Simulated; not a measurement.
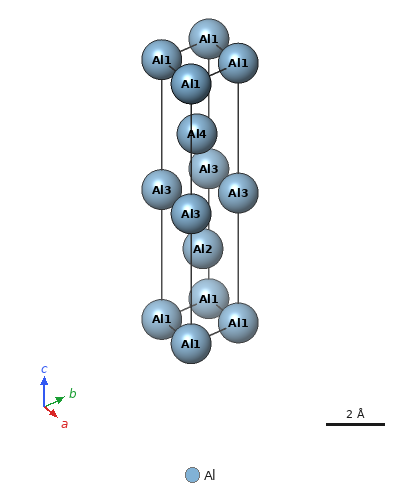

Fig. 1: The structure (spheres-only view of the cell of the calculation, seen slightly off an axis; atoms are numbered from 1 in the order of the input). An atom can appear more than once, as a periodic image.

## What a change does: single-point calculation on Al

System: Al (P6₃/mmc, 4 atoms in the cell).
Method of run 1: DFT PBE+D3(BJ), scalar-relativistic, plane waves, PAW, PAW set soft_1, no spin polarisation.

The structure derives from a Materials Project entry. Text and figures count atoms from 1; the logs count them from 0 in places.

### Input, run 1
```yaml
crystal:
  lattice:
    - [2.6962, 0.0, 0.0]
    - [-1.3481, 2.3349776937, 0.0]
    - [0.0, 0.0, 9.6403]
  atoms:
    - { symbol: Al, position: [0.0, 0.0, 0.0] }
    - { symbol: Al, position: [0.3333333333, 0.6666666667, 0.25] }
    - { symbol: Al, position: [0.0, 0.0, 0.5] }
    - { symbol: Al, position: [0.6666666667, 0.3333333333, 0.75] }
basis:
  ecutwfc: 420
kpoints:
  mp_grid: { grid: [18, 18, 4] }
hamiltonian:
  xc: pbe
  pseudopotentials: { kind: paw, paw: { folder: soft_1 } }
  dispersion: d3bj
scf:
  occupations: { method: gaussian, width: 0.15 }
output:
  forces: true
  stress: true
  eigenvalues: true
  write_density: true
  write_potential: true
  elf: true
  volumetric_format: npy
```

Launched with:
```bash
dft run input.yaml --threads 2 --pin off --max-ram 4096MiB --backend cpu --events-out ev --progress --plain --runs-dir out
```

Hardware: 2 threads of Arm Neoverse V1, 24 GiB of memory available, shared host.

### Output, shortened to warnings, some set-up lines, iterations and results (run 1)
```
Basis set: ecut = 420 eV, 1203 PW (Γ), exchange–correlation on 40×40×144 points (8 copies of the dense FFT grid, shifted against one another)
Symmetry: 24 space group operations
k-points: 111 of 1296
Initial density: superposition of atomic densities (chi_scale 0.1, normalization cell)
[...]
SCF iter   1: F=—  HF=-2151.371565 eV  |F-HF|=—  |Δ(HF+E_count)|=         —  Δρ=2.48e-2  dr2=3.75e-1  ethr=3.10e-3  ⟨swp⟩=6.4  Hψ=8794  notcnv=0
SCF iter   2: F=—  HF=-2151.295906 eV  |F-HF|=—  |Δ(HF+E_count)|=   7.57e-2  Δρ=1.64e-2  dr2=1.64e-1  ethr=3.10e-3  ⟨swp⟩=1.1  Hψ=2008  notcnv=0  defer=2
SCF iter   3: F=—  HF=-2151.204158 eV  |F-HF|=—  |Δ(HF+E_count)|=   9.17e-2  Δρ=2.73e-4  dr2=1.89e-5  ethr=1.37e-3  ⟨swp⟩=1.0  Hψ=1088  notcnv=0  defer=13
SCF iter   4: F=—  HF=-2151.203782 eV  |F-HF|=—  |Δ(HF+E_count)|=   3.76e-4  Δρ=7.91e-5  dr2=5.22e-6  ethr=1.58e-7  ⟨swp⟩=2.0  Hψ=1797  notcnv=0  defer=13
SCF iter   5: F=—  HF=-2151.203751 eV  |F-HF|=—  |Δ(HF+E_count)|=   3.16e-5  Δρ=3.27e-5  dr2=3.17e-6  ethr=4.35e-8  ⟨swp⟩=2.1  Hψ=1615  notcnv=0  defer=13
SCF iter   6: F=-2151.203750 eV  HF=-2151.203750 eV  |F-HF|=1.26e-10  |Δ(HF+E_count)|=   8.21e-7  Δρ=4.96e-6  dr2=9.92e-9  ethr=8.33e-10  ⟨swp⟩=6.6  Hψ=7192  notcnv=0
SCF 1 converged in 6 iterations: F = -2151.203750 eV  dr2 = 9.92e-9
SCF converged after 6 iterations
Free energy (F): -2151.203750 eV
Harris-Foulkes:  -2151.203750 eV  (|F-HF|=1.26e-10)
Internal energy: -2151.186641 eV  (E = F + TS)
E sigma→0 (E₀):  -2151.195195 eV
Entropy (-TS):   -0.017109 eV (-4.277 meV/atom)
Fermi energy:    8.799492 eV
--- Per-component energies (eV) ---
  E_band       = 49.997077
  E_kinetic    = 95.392402
  E_local      = 46.522437  (includes V_loc(G=0)·N_el)
  E_nonlocal   = 41.242008
  E_hartree    = 0.576100
  E_xc         = -153.132610
  E_vxc        = -119.760929  (∫ρ·V_xc dr)
  E_paw        = -1878.305794  (= ΣΔE_a)
  E_vpaw       = -14.551066  (= ΣTr[D̂ρ^β])
  E_aug_tail   = -0.000007  (compensation charges beyond the density's cutoff)
  E_ewald      = -302.012021
  E_disp       = -1.469157  (pairwise vdW)
  E_smearing   = -0.017109  (= −TS)
  E_closure    = -0.000000  (closes the sum)
  Σ components = -2151.203750   (vs F -2151.203750, Δ=0.00e0)
--- Forces (eV/Å), atoms counted from 1 ---
  atom   1  Al     0.00000000     0.00000000    -0.00000000
  atom   2  Al     0.00000000    -0.00000000     0.00000000
  atom   3  Al     0.00000000     0.00000000     0.00000000
  atom   4  Al     0.00000000     0.00000000     0.00000000
  max |Σ_I F_I| component: 4.11e-32 eV/Å
--- Stress (GPa, compression-positive) ---
        8.701673       0.000000      -0.000000
       -0.000000       8.701673       0.000000
       -0.000000       0.000000      -1.499396
  P = ⅓ Tr σ = 5.3013 GPa (53.013 kbar)
```

For run 2 the input was changed thus:
```diff
-    - [2.6962, 0.0, 0.0]
-    - [-1.3481, 2.3349776937, 0.0]
-    - [0.0, 0.0, 9.6403]
+    - [2.6568, 0.0, 0.0]
+    - [-1.3284, 2.3008562928, 0.0]
+    - [0.0, 0.0, 8.8418]
```

Predict how the results change.

With the same functional and potentials, run 2 lies 88.2 meV per atom higher. The pressure goes from 5.30 to 19.44 GPa. The volume per atom goes from 15.17 to 13.51 Å³. The number of SCF iterations is the same. The plane waves at Γ go from 1203 to 1091.

### Output, shortened to warnings, some set-up lines, iterations and results (run 2)
```
Basis set: ecut = 420 eV, 1091 PW (Γ), exchange–correlation on 36×36×120 points (8 copies of the dense FFT grid, shifted against one another)
Symmetry: 24 space group operations
k-points: 111 of 1296
Initial density: superposition of atomic densities (chi_scale 0.1, normalization cell)
[...]
SCF iter   1: F=—  HF=-2151.077830 eV  |F-HF|=—  |Δ(HF+E_count)|=         —  Δρ=2.74e-2  dr2=3.83e-1  ethr=3.10e-3  ⟨swp⟩=6.6  Hψ=8908  notcnv=0
SCF iter   2: F=—  HF=-2150.967354 eV  |F-HF|=—  |Δ(HF+E_count)|=   1.10e-1  Δρ=1.82e-2  dr2=1.70e-1  ethr=3.10e-3  ⟨swp⟩=1.4  Hψ=2085  notcnv=0  defer=16
SCF iter   3: F=—  HF=-2150.851290 eV  |F-HF|=—  |Δ(HF+E_count)|=   1.16e-1  Δρ=4.24e-4  dr2=6.43e-5  ethr=1.41e-3  ⟨swp⟩=1.0  Hψ=1086  notcnv=0  defer=30
SCF iter   4: F=—  HF=-2150.850780 eV  |F-HF|=—  |Δ(HF+E_count)|=   5.11e-4  Δρ=9.56e-5  dr2=5.66e-6  ethr=5.36e-7  ⟨swp⟩=2.0  Hψ=1758  notcnv=0  defer=30
SCF iter   5: F=—  HF=-2150.850837 eV  |F-HF|=—  |Δ(HF+E_count)|=   5.71e-5  Δρ=3.22e-5  dr2=2.30e-6  ethr=4.72e-8  ⟨swp⟩=2.1  Hψ=1626  notcnv=0  defer=30
SCF iter   6: F=-2150.850836 eV  HF=-2150.850836 eV  |F-HF|=2.02e-9  |Δ(HF+E_count)|=   6.74e-7  Δρ=5.02e-6  dr2=8.18e-9  ethr=8.33e-10  ⟨swp⟩=6.7  Hψ=6985  notcnv=0
SCF 1 converged in 6 iterations: F = -2150.850836 eV  dr2 = 8.18e-9
SCF converged after 6 iterations
Free energy (F): -2150.850836 eV
Harris-Foulkes:  -2150.850836 eV  (|F-HF|=2.02e-9)
Internal energy: -2150.836443 eV  (E = F + TS)
E sigma→0 (E₀):  -2150.843639 eV
Entropy (-TS):   -0.014393 eV (-3.598 meV/atom)
Fermi energy:    10.137861 eV
--- Per-component energies (eV) ---
  E_band       = 62.055934
  E_kinetic    = 103.052730
  E_local      = 54.304505  (includes V_loc(G=0)·N_el)
  E_nonlocal   = 42.753592
  E_hartree    = 0.643647
  E_xc         = -156.450072
  E_vxc        = -124.057974  (∫ρ·V_xc dr)
  E_paw        = -1879.197493  (= ΣΔE_a)
  E_vpaw       = -15.284213  (= ΣTr[D̂ρ^β])
  E_aug_tail   = -0.000004  (compensation charges beyond the density's cutoff)
  E_ewald      = -314.286442
  E_disp       = -1.656906  (pairwise vdW)
  E_smearing   = -0.014393  (= −TS)
  E_closure    = 0.000000  (closes the sum)
  Σ components = -2150.850836   (vs F -2150.850836, Δ=0.00e0)
--- Forces (eV/Å), atoms counted from 1 ---
  atom   1  Al     0.00000000    -0.00000000    -0.00000000
  atom   2  Al     0.00000000    -0.00000000     0.00000000
  atom   3  Al     0.00000000     0.00000000     0.00000000
  atom   4  Al    -0.00000000     0.00000000     0.00000000
  max |Σ_I F_I| component: 1.16e-18 eV/Å
--- Stress (GPa, compression-positive) ---
       20.408122      -0.000000      -0.000000
       -0.000000      20.408122       0.000000
       -0.000000       0.000000      17.513983
  P = ⅓ Tr σ = 19.4434 GPa (194.434 kbar)
```

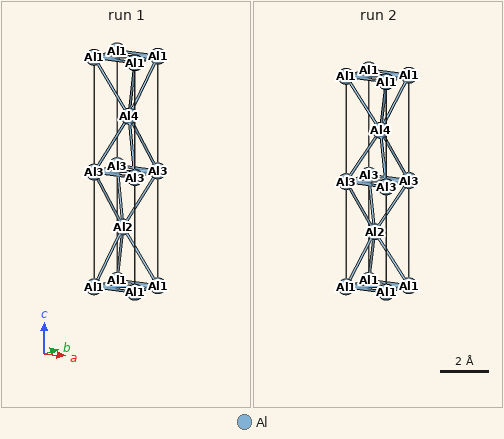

Fig. 2: The two input geometries at one scale (ball-and-stick view of the cell of the calculation, seen slightly off an axis). The atoms keep their places relative to the cell (all moves are under 0.005 Å). The drawn cell changes as follows: a = b 2.696 → 2.657 Å (−1.5 %), c 9.640 → 8.842 Å (−8.3 %); the volume changes by −10.9 %. Among the contacts that change: Al1–Al2 2.869 → 2.691 Å, Al1–Al1 2.696 → 2.657 Å.

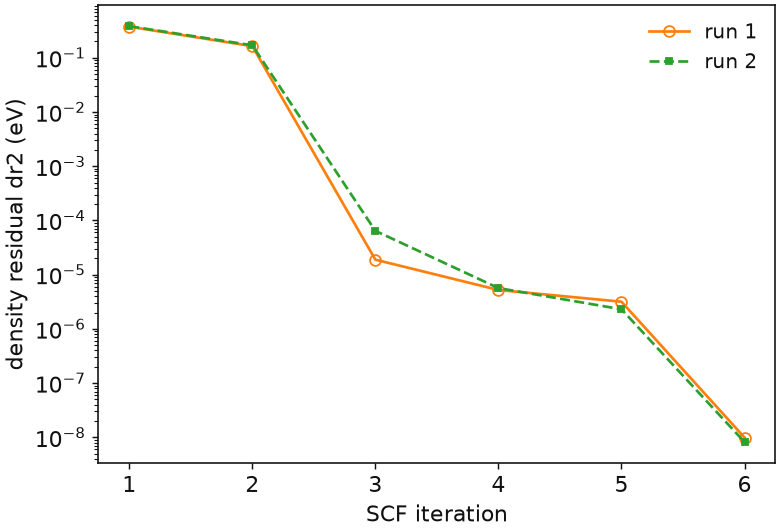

Fig. 3: Convergence of the two runs: density residual dr2 against the SCF iteration. Run 1 takes 6 iterations in all, and run 2 takes 6.

### The two runs side by side

| quantity | run 1 | run 2 |
| --- | --- | --- |
| outcome | converged | converged |
| free energy per atom (eV) | −537.8009 | −537.7127 |
| energy per atom, smearing taken to zero (eV) | −537.7988 | −537.7109 |
| gap on the mesh (eV) | 0.00 | 0.00 |
| pressure (GPa) | 5.30 | 19.44 |
| volume per atom (Å³) | 15.17 | 13.51 |
| largest force (eV/Å) | 0.000 | 0.000 |
| SCF iterations | 6 | 6 |
| irreducible k-points | 111 | 111 |
| plane waves at Γ | 1203 | 1091 |
| wall time (shared host) | 2.8 s | 2.5 s |

For run 2: The cell is under a pressure of 19.4 GPa at this level, so it is not at its volume of zero pressure.
